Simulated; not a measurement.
Geometry relaxation of BaTiO$_{3}$ (part 1 of 2)

BaTiO$_{3}$ (P1, 5 atoms in the cell), computed with DFT r2SCAN, scalar-relativistic, plane waves, PAW.

The structure derives from an entry of the Crystallography Open Database. The run did not end well. It belongs to a series of runs on one base structure; here: all Ti atoms moved 0.8 A in one direction; relaxed back.

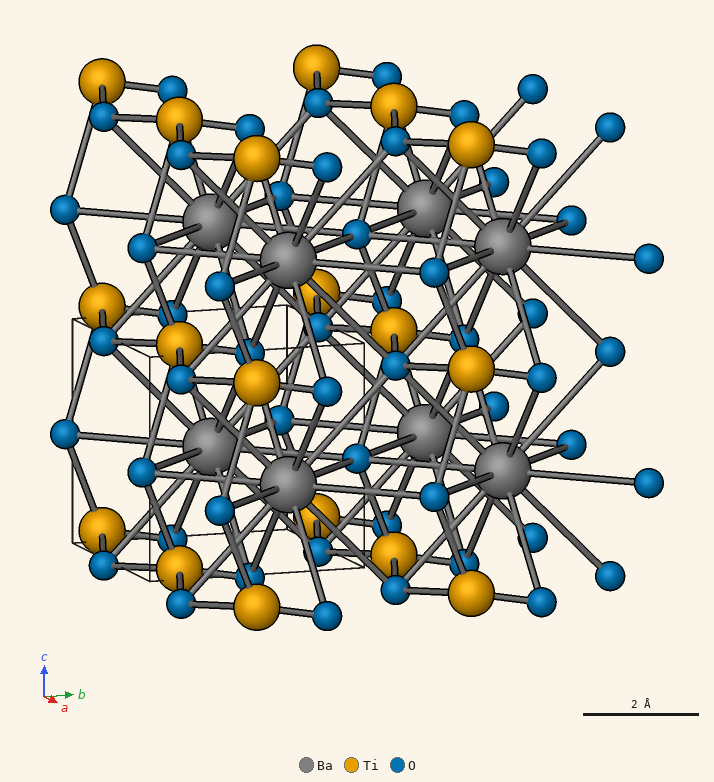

**Figure 1.** The structure as given in the input (ball-and-stick view of the cell of the calculation, repeated 2 × 2 × 2, seen slightly off an axis).

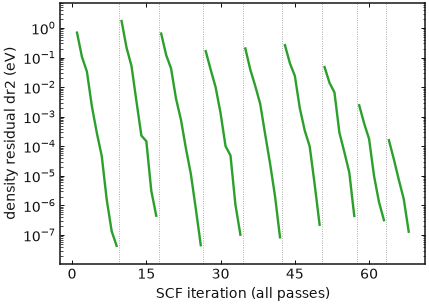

**Figure 2.** Convergence of the self-consistent field: density residual dr2 against the SCF iteration. Dotted lines part the SCF passes that the log prints in full.

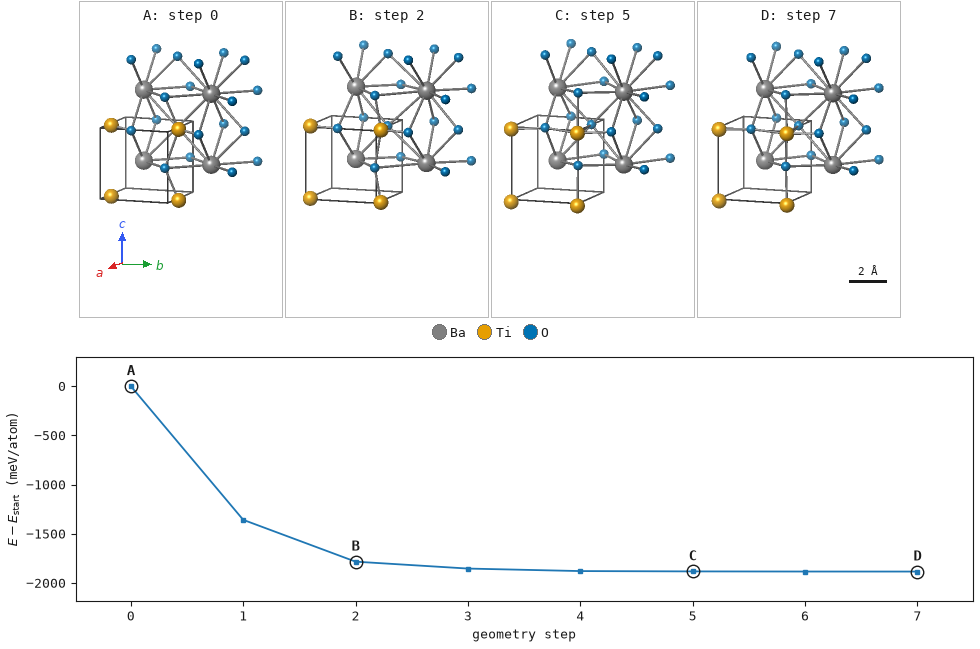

**Figure 3.** Frames of the relaxation (ball-and-stick view of the cell of the calculation, repeated 1 × 2 × 2, seen slightly off an axis) above the curves, on which the letters mark them (the first geometry is step 0 here and step 1 in the log).

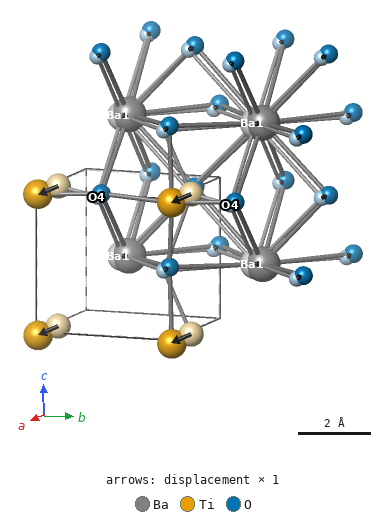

**Figure 4.** Start (faint) and end (solid) with the displacements (without the part carried along by the change of the cell) as black arrows, at true length (ball-and-stick view of the cell of the calculation, repeated 1 × 2 × 2, seen slightly off an axis). The run was cut off at its time limit before it had confirmed the relaxation, so the last structure need not be the relaxed one. After 7 geometry steps the energy has fallen by 1884 meV per atom. The largest force component goes from 49 to 0.022 eV/Å. The pressure goes from 54.93 to 0.14 GPa. Ti2 moves most relative to the cell: 0.62 Å. By element the largest moves are Ti 0.62 Å, Ba 0.18 Å, O 0.18 Å. The drawn cell changes as follows: a 3.994 → 4.024 Å (+0.7 %), b = c 3.994 → 4.025 Å (+0.8 %), α 90.0° → 90.2°, β 90.0° → 90.2°, γ 90.0° → 89.8°; the volume changes by +2.3 %. Among the contacts that change: Ti2–O4 1.273 → 1.869 Å, Ti2–O5 2.332 → 1.869 Å, Ti2–O3 2.311 → 1.870 Å, Ba1–O3 2.824 → 2.930 Å. Among the angles that change: Ti2–O3–Ti2 137.1° → 171.1°, O3–Ti2–O3 137.1° → 171.1°, O4–Ti2–O5 120.7° → 89.6°. The space group (tolerance 0.01 Å) goes from P1 (No. 1) to R3m (No. 160). (Atoms are counted from 1 in the order of the input.)

The input that produced these results follows, with the program's output.

The input
```yaml
crystal:
  lattice:
    - [3.9940382582, 0.0, 0.0]
    - [0.0, 3.9940382582, 0.0]
    - [0.0, 0.0, 3.9940382582]
  atoms:
    - { symbol: Ba, position: [0.5089436972, 0.4623032971, 0.4898142772] }
    - { symbol: Ti, position: [-0.0357747886, 0.1507868116, 0.0407428911] }
    - { symbol: O, position: [0.5089436972, -0.0376967029, -0.0101857228] }
    - { symbol: O, position: [0.0089436972, 0.4623032971, -0.0101857228] }
    - { symbol: O, position: [0.0089436972, -0.0376967029, 0.4898142772] }
basis:
  ecutwfc: 500
kpoints:
  mp_grid: { grid: [6, 6, 6] }
hamiltonian:
  xc: r2scan
scf:
  occupations: { method: gaussian, width: 0.05 }
output:
  forces: true
  stress: true
  eigenvalues: true
relax:
  adjacent_minimum: "off"
  f_tol: 0.01
  max_steps: 80
  cell: { stress_tol: 0.1 }
```

Run as:
```bash
dft run input.yaml --threads 1 --pin off --max-ram 2560MiB --backend cpu --events-out ev --progress --plain --runs-dir out
```

Output
```
Engine: dft, x86_64-unknown-linux-gnu
Pseudopotentials: kind: paw
Pseudopotential: Ba, paw, valence charge 10, recommended cutoff 500 eV (meta_gga), Ba.paw
Pseudopotential: Ti, paw, valence charge 12, recommended cutoff 500 eV (meta_gga), Ti.paw
Pseudopotential: O, paw, valence charge 6, recommended cutoff 500 eV (meta_gga), O.paw
Functional definition: r2SCAN
  parameter k0 = 0.174
  parameter k1 = 0.065
  parameter a1 = 4.9479
  exchange = r2scan_x(k0 = k0, k1 = k1, a1 = a1)
  correlation = r2scan_c
Crystal: 5 atoms, lattice volume = 63.714 Å³
Basis set: ecut = 500 eV, 1647 PW (Γ), exchange–correlation on 120×120×120 points (64 copies of the dense FFT grid, shifted against one another)
Bands: 25, of which v1, the nominal top of the filled ones, is band 20 counted from 1 (19 counted from 0)
Symmetry: 1 space group operations
Space group: P1 (ITA 1), of the structure as read, at distance tolerance 4.0e-5 Å
k-points: 112 of 216 (time reversal used)
Non-local potential: Ba, projectors of the file, l = 0: 3, l = 1: 2, l = 2: 2, l = 3: 2
Non-local potential: Ti, projectors of the file, l = 0: 3, l = 1: 2, l = 2: 3, l = 3: 1
Non-local potential: O, projectors of the file, l = 0: 2, l = 1: 2, l = 2: 1
PAW form: soft (Blöchl's): semilocal exchange-correlation on the pseudo side does not see the compensation charge
PAW frozen core: Ba, regenerated for the run's functional (the file was generated under x = pbe(κ = 0.804, μ = 0.2195149727645171), c = pbe(β = 0.06672455060314922))
PAW frozen core: Ti, regenerated for the run's functional (the file was generated under x = pbe(κ = 0.804, μ = 0.2195149727645171), c = pbe(β = 0.06672455060314922))
PAW frozen core: O, regenerated for the run's functional (the file was generated under x = pbe(κ = 0.804, μ = 0.2195149727645171), c = pbe(β = 0.06672455060314922))
PAW one-centre angular grid: Ba, 302 points (default); XC on 160 Gauss nodes
PAW one-centre angular grid: Ti, 590 points (default); XC on 160 Gauss nodes
PAW one-centre angular grid: O, 302 points (default); XC on 160 Gauss nodes
Initial density: superposition of atomic densities (neutral atoms: chi_scale 0, normalization atom), corrected by the library's trained network
Initial wavefunctions: pseudopotential atomic-orbital guess
Functional: x = r2scan, c = r2scan; τ floored in thin density (d = 2e-4 eV/Å³)
SCF iter   1: F=—  HF=-10174.298496 eV  |F-HF|=—  |Δ(HF+E_count)|=         —  Δρ=2.89e-2  dr2=6.96e-1  dr2_τ=7.93e-1  ethr=1.77e-3  ⟨swp⟩=6.9  Hψ=14054  notcnv=0
preconditioner: auto → Resta (q_TF=auto, 2.525 Å⁻¹)  ε∞=4.6  [insulator: Δε(μ)=3.225 eV  Ē_g=13.340 eV  σ=0.050 eV  W_gap=1.00  n_scr=18 (ndim 8)  ℏωp=25.5 eV  f_vac=0.001  D(μ)=0.00/eV (n_scr^D=0)  ε∞_Penn≈4.6]
SCF iter   2: F=—  HF=-10174.421901 eV  |F-HF|=—  |Δ(HF+E_count)|=   1.23e-1  Δρ=1.61e-2  dr2=1.05e-1  dr2_τ=2.40e-2  ethr=1.74e-3  ⟨swp⟩=2.9  Hψ=5266  notcnv=0  defer=112
SCF iter   3: F=—  HF=-10174.419110 eV  |F-HF|=—  |Δ(HF+E_count)|=   2.79e-3  Δρ=7.29e-3  dr2=3.35e-2  dr2_τ=2.41e-3  ethr=2.62e-4  ⟨swp⟩=2.1  Hψ=4148  notcnv=0  defer=112
SCF iter   4: F=—  HF=-10174.418694 eV  |F-HF|=—  |Δ(HF+E_count)|=   4.16e-4  Δρ=1.89e-3  dr2=2.26e-3  dr2_τ=3.15e-4  ethr=8.36e-5  ⟨swp⟩=2.8  Hψ=5142  notcnv=0  defer=112
SCF iter   5: F=—  HF=-10174.418762 eV  |F-HF|=—  |Δ(HF+E_count)|=   6.72e-5  Δρ=7.34e-4  dr2=2.86e-4  dr2_τ=3.87e-5  ethr=5.65e-6  ⟨swp⟩=2.0  Hψ=4214  notcnv=0  defer=112
SCF iter   6: F=—  HF=-10174.418791 eV  |F-HF|=—  |Δ(HF+E_count)|=   2.98e-5  Δρ=3.14e-4  dr2=4.64e-5  dr2_τ=8.20e-6  ethr=7.14e-7  ⟨swp⟩=2.0  Hψ=4637  notcnv=0  defer=112
SCF iter   7: F=—  HF=-10174.418792 eV  |F-HF|=—  |Δ(HF+E_count)|=   9.04e-7  Δρ=5.44e-5  dr2=1.58e-6  dr2_τ=1.40e-7  ethr=1.16e-7  ⟨swp⟩=2.0  Hψ=4479  notcnv=0  defer=112
SCF iter   8: F=—  HF=-10174.418793 eV  |F-HF|=—  |Δ(HF+E_count)|=   3.13e-7  Δρ=1.46e-5  dr2=1.35e-7  dr2_τ=1.26e-8  ethr=3.94e-9  ⟨swp⟩=2.8  Hψ=4915  notcnv=0  defer=112
SCF iter   9: F=-10174.418793 eV  HF=-10174.418793 eV  |F-HF|=3.25e-8  |Δ(HF+E_count)|=   2.93e-8  Δρ=8.96e-6  dr2=4.33e-8  dr2_τ=5.50e-9  ethr=2.50e-10  ⟨swp⟩=11.3  Hψ=15681  notcnv=0
SCF 1 converged in 9 iterations: F = -10174.418793 eV  dr2 = 4.33e-8
  greatest PAW one-centre occupation: 1.008 electrons in one spin orbital (limit 2), on the Ti atom at site 1 (counted from 0), in its partial waves of l = 1
relax step   1: F+E_penalty+E_count = -10174.41879270 eV  Δ(F+E_penalty+E_count) = +0.000e0 eV  max|allowed force component| = 4.856e1 eV/Å  Δτ_max = 0.0000 Å  P = +54.928 GPa  Ω = 63.714 Å³  (9 SCF iters, dr2 threshold 1.00e-7 eV, accepted)
Crystal: 5 atoms, lattice volume = 66.156 Å³
Basis set: ecut = 500 eV, 1719 PW (Γ), exchange–correlation on 120×120×120 points (64 copies of the dense FFT grid, shifted against one another)
Initial density: handed on by an earlier stage of this run
Initial wavefunctions: those handed on with the density
SCF iter   1: F=—  HF=-10180.972708 eV  |F-HF|=—  |Δ(HF+E_count)|=         —  Δρ=5.24e-2  dr2=1.73e0  dr2_τ=3.00e0  ethr=3.10e-3  ⟨swp⟩=8.4  Hψ=14823  notcnv=0
preconditioner: auto → Resta (q_TF=auto, 2.509 Å⁻¹)  ε∞=4.7  [insulator: Δε(μ)=3.535 eV  Ē_g=13.017 eV  σ=0.050 eV  W_gap=1.00  n_scr=18 (ndim 8)  ℏωp=25.0 eV  f_vac=0.000  D(μ)=0.00/eV (n_scr^D=0)  ε∞_Penn≈4.7]
SCF iter   2: F=—  HF=-10181.217359 eV  |F-HF|=—  |Δ(HF+E_count)|=   2.45e-1  Δρ=2.42e-2  dr2=2.17e-1  dr2_τ=4.25e-2  ethr=3.10e-3  ⟨swp⟩=3.0  Hψ=6709  notcnv=0  defer=112
SCF iter   3: F=—  HF=-10181.205560 eV  |F-HF|=—  |Δ(HF+E_count)|=   1.18e-2  Δρ=1.03e-2  dr2=5.24e-2  dr2_τ=7.98e-3  ethr=5.42e-4  ⟨swp⟩=2.3  Hψ=4850  notcnv=0  defer=112
SCF iter   4: F=—  HF=-10181.207730 eV  |F-HF|=—  |Δ(HF+E_count)|=   2.17e-3  Δρ=2.77e-3  dr2=3.36e-3  dr2_τ=4.33e-4  ethr=1.31e-4  ⟨swp⟩=3.0  Hψ=4292  notcnv=0  defer=112
SCF iter   5: F=—  HF=-10181.208898 eV  |F-HF|=—  |Δ(HF+E_count)|=   1.17e-3  Δρ=6.85e-4  dr2=2.31e-4  dr2_τ=2.87e-5  ethr=8.39e-6  ⟨swp⟩=2.0  Hψ=5389  notcnv=0  defer=112
SCF iter   6: F=—  HF=-10181.208957 eV  |F-HF|=—  |Δ(HF+E_count)|=   5.90e-5  Δρ=5.06e-4  dr2=1.49e-4  dr2_τ=2.15e-5  ethr=5.77e-7  ⟨swp⟩=2.0  Hψ=4501  notcnv=0  defer=112
SCF iter   7: F=—  HF=-10181.208926 eV  |F-HF|=—  |Δ(HF+E_count)|=   3.06e-5  Δρ=7.31e-5  dr2=3.17e-6  dr2_τ=3.48e-7  ethr=3.73e-7  ⟨swp⟩=2.0  Hψ=4362  notcnv=0  defer=112
SCF iter   8: F=-10181.208927 eV  HF=-10181.208927 eV  |F-HF|=1.47e-7  |Δ(HF+E_count)|=   9.12e-7  Δρ=2.71e-5  dr2=4.51e-7  dr2_τ=3.91e-8  ethr=1.25e-9  ⟨swp⟩=11.9  Hψ=16057  notcnv=0
SCF 2 converged in 8 iterations: F = -10181.208927 eV  dr2 = 4.51e-7
  greatest PAW one-centre occupation: 1.002 electrons in one spin orbital (limit 2), on the Ti atom at site 1 (counted from 0), in its partial waves of l = 1
relax step   2: F+E_penalty+E_count = -10181.20892699 eV  Δ(F+E_penalty+E_count) = -6.790e0 eV  max|allowed force component| = 1.822e1 eV/Å  Δτ_max = 0.1942 Å  P = +17.618 GPa  Ω = 66.156 Å³  energy of the carried Pulay correction = -1.793e-3 eV  (8 SCF iters, dr2 threshold 5.00e-7 eV, accepted)
Crystal: 5 atoms, lattice volume = 69.220 Å³
Basis set: ecut = 500 eV, 1775 PW (Γ), exchange–correlation on 120×120×120 points (64 copies of the dense FFT grid, shifted against one another)
iter 1 solved again at ethr=1.63e-3 eV; its pass at ethr=3.10e-3 eV (dr2=6.50e-1 eV) is discarded
SCF iter   1: F=—  HF=-10182.705792 eV  |F-HF|=—  |Δ(HF+E_count)|=         —  Δρ=3.62e-2  dr2=6.49e-1  dr2_τ=3.07e0  ethr=1.63e-3  ⟨swp⟩=1.0  Hψ=18414  notcnv=0
preconditioner: auto → Resta (q_TF=auto, 2.490 Å⁻¹)  ε∞=5.0  [insulator: Δε(μ)=2.983 eV  Ē_g=12.208 eV  σ=0.050 eV  W_gap=1.00  n_scr=18 (ndim 8)  ℏωp=24.4 eV  f_vac=0.000  D(μ)=0.00/eV (n_scr^D=0)  ε∞_Penn≈5.0]
SCF iter   2: F=—  HF=-10183.342357 eV  |F-HF|=—  |Δ(HF+E_count)|=   6.37e-1  Δρ=1.71e-2  dr2=1.23e-1  dr2_τ=1.38e-2  ethr=1.62e-3  ⟨swp⟩=3.1  Hψ=6788  notcnv=0  defer=24
SCF iter   3: F=—  HF=-10183.336740 eV  |F-HF|=—  |Δ(HF+E_count)|=   5.62e-3  Δρ=8.42e-3  dr2=4.27e-2  dr2_τ=6.34e-3  ethr=3.08e-4  ⟨swp⟩=2.1  Hψ=5008  notcnv=0  defer=112
SCF iter   4: F=—  HF=-10183.333562 eV  |F-HF|=—  |Δ(HF+E_count)|=   3.18e-3  Δρ=2.57e-3  dr2=4.07e-3  dr2_τ=4.22e-4  ethr=1.07e-4  ⟨swp⟩=2.2  Hψ=4186  notcnv=0  defer=112
SCF iter   5: F=—  HF=-10183.334190 eV  |F-HF|=—  |Δ(HF+E_count)|=   6.28e-4  Δρ=9.49e-4  dr2=7.84e-4  dr2_τ=1.10e-4  ethr=1.02e-5  ⟨swp⟩=2.3  Hψ=5358  notcnv=0  defer=112
SCF iter   6: F=—  HF=-10183.334120 eV  |F-HF|=—  |Δ(HF+E_count)|=   7.03e-5  Δρ=3.92e-4  dr2=8.44e-5  dr2_τ=7.87e-6  ethr=1.96e-6  ⟨swp⟩=2.0  Hψ=4397  notcnv=0  defer=112
SCF iter   7: F=—  HF=-10183.334134 eV  |F-HF|=—  |Δ(HF+E_count)|=   1.38e-5  Δρ=1.36e-4  dr2=1.15e-5  dr2_τ=1.24e-6  ethr=2.11e-7  ⟨swp⟩=2.0  Hψ=4388  notcnv=0  defer=112
SCF iter   8: F=—  HF=-10183.334133 eV  |F-HF|=—  |Δ(HF+E_count)|=   6.91e-7  Δρ=3.50e-5  dr2=7.64e-7  dr2_τ=5.05e-8  ethr=2.87e-8  ⟨swp⟩=2.0  Hψ=4461  notcnv=0  defer=112
SCF iter   9: F=-10183.334133 eV  HF=-10183.334133 eV  |F-HF|=1.94e-8  |Δ(HF+E_count)|=   6.96e-8  Δρ=8.15e-6  dr2=4.53e-8  dr2_τ=4.10e-9  ethr=1.25e-9  ⟨swp⟩=10.8  Hψ=14835  notcnv=0
SCF 3 converged in 9 iterations: F = -10183.334133 eV  dr2 = 4.53e-8
  greatest PAW one-centre occupation: 1.000 electrons in one spin orbital (limit 2), on the Ti atom at site 1 (counted from 0), in its partial waves of l = 1
relax step   3: F+E_penalty+E_count = -10183.33413323 eV  Δ(F+E_penalty+E_count) = -2.125e0 eV  max|allowed force component| = 5.599e0 eV/Å  Δτ_max = 0.1925 Å  P = +0.453 GPa  Ω = 69.220 Å³  energy of the carried Pulay correction = -3.949e-3 eV  (9 SCF iters, dr2 threshold 5.00e-7 eV, accepted)
Crystal: 5 atoms, lattice volume = 68.225 Å³
Basis set: ecut = 500 eV, 1749 PW (Γ), exchange–correlation on 120×120×120 points (64 copies of the dense FFT grid, shifted against one another)
iter 1 solved again at ethr=4.12e-4 eV; its pass at ethr=3.10e-3 eV (dr2=1.65e-1 eV) is discarded
SCF iter   1: F=—  HF=-10183.504772 eV  |F-HF|=—  |Δ(HF+E_count)|=         —  Δρ=1.60e-2  dr2=1.65e-1  dr2_τ=8.09e-1  ethr=4.12e-4  ⟨swp⟩=1.0  Hψ=16071  notcnv=0
preconditioner: auto → Resta (q_TF=auto, 2.496 Å⁻¹)  ε∞=5.3  [insulator: Δε(μ)=2.574 eV  Ē_g=11.892 eV  σ=0.050 eV  W_gap=1.00  n_scr=18 (ndim 8)  ℏωp=24.6 eV  f_vac=0.000  D(μ)=0.00/eV (n_scr^D=0)  ε∞_Penn≈5.3]
SCF iter   2: F=—  HF=-10183.689910 eV  |F-HF|=—  |Δ(HF+E_count)|=   1.85e-1  Δρ=9.35e-3  dr2=3.89e-2  dr2_τ=6.14e-3  ethr=4.12e-4  ⟨swp⟩=3.1  Hψ=6868  notcnv=0  defer=23
SCF iter   3: F=—  HF=-10183.685322 eV  |F-HF|=—  |Δ(HF+E_count)|=   4.59e-3  Δρ=4.18e-3  dr2=9.94e-3  dr2_τ=1.11e-3  ethr=9.73e-5  ⟨swp⟩=2.0  Hψ=4985  notcnv=0  defer=23
SCF iter   4: F=—  HF=-10183.684693 eV  |F-HF|=—  |Δ(HF+E_count)|=   6.29e-4  Δρ=1.35e-3  dr2=1.31e-3  dr2_τ=6.77e-5  ethr=2.48e-5  ⟨swp⟩=2.4  Hψ=4621  notcnv=0  defer=23
SCF iter   5: F=—  HF=-10183.684765 eV  |F-HF|=—  |Δ(HF+E_count)|=   7.12e-5  Δρ=3.84e-4  dr2=1.02e-4  dr2_τ=6.93e-6  ethr=3.27e-6  ⟨swp⟩=2.4  Hψ=4581  notcnv=0  defer=23
SCF iter   6: F=—  HF=-10183.684780 eV  |F-HF|=—  |Δ(HF+E_count)|=   1.49e-5  Δρ=2.80e-4  dr2=4.91e-5  dr2_τ=6.91e-6  ethr=2.55e-7  ⟨swp⟩=2.0  Hψ=4504  notcnv=0  defer=23
SCF iter   7: F=—  HF=-10183.684770 eV  |F-HF|=—  |Δ(HF+E_count)|=   9.42e-6  Δρ=4.71e-5  dr2=1.06e-6  dr2_τ=8.98e-8  ethr=1.23e-7  ⟨swp⟩=2.0  Hψ=3881  notcnv=0  defer=23
SCF iter   8: F=-10183.684770 eV  HF=-10183.684770 eV  |F-HF|=3.97e-8  |Δ(HF+E_count)|=   2.66e-7  Δρ=1.23e-5  dr2=1.03e-7  dr2_τ=1.04e-8  ethr=1.25e-9  ⟨swp⟩=8.1  Hψ=14260  notcnv=0
SCF 4 converged in 8 iterations: F = -10183.684770 eV  dr2 = 1.03e-7
```

Run time: the r2SCAN cell relaxation behind this (5 atoms in its input) was stopped at its time limit after 20 min of wall time on one thread of AMD EPYC (Zen 3), with a peak memory of 0.57 GiB. The host was shared, so the time is rough. The program was a development build.
